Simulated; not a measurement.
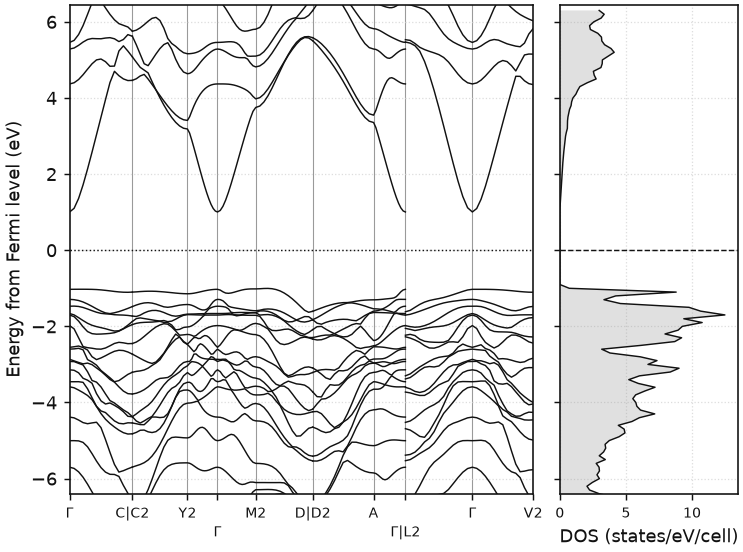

Band structure and density of states. Energies are counted from the Fermi level.

Q: Which system does the plot belong to?
A. Ga₂O₃, space group C2/m, 10 atoms in the cell; PBE
B. GaAs, space group F-43m, 2 atoms in the cell; PBE
C. Ru, space group P6_3/mmc (No. 194), 2 atoms in the cell; PBE

A: A. The bands leave a gap. The gap along this path is 2.01 eV, from the valence-band top between M2 and D to the conduction-band bottom at Γ; the smallest direct gap, at Γ, is only slightly larger at 2.03 eV. The top valence band spans 0.6 eV and the lowest conduction band 4.6 eV. The direct gaps are 4.77 eV at M2, 4.66 eV at A and 2.03 eV at Γ.

Computed with an electronic-structure code: DFT PBE, scalar-relativistic, plane waves, PAW, no spin polarisation, 10×10×6 k mesh, 420 eV cutoff.

Cost: 3 timed runs behind this (PBE single point; inputs of 2 to 10 atoms) needed 38 s to 2.6 min of wall time each, on 1 to 2 threads of AMD EPYC 7R43 (Zen 3) or Arm Neoverse V2. The hosts were shared with other jobs. The program was a development build.
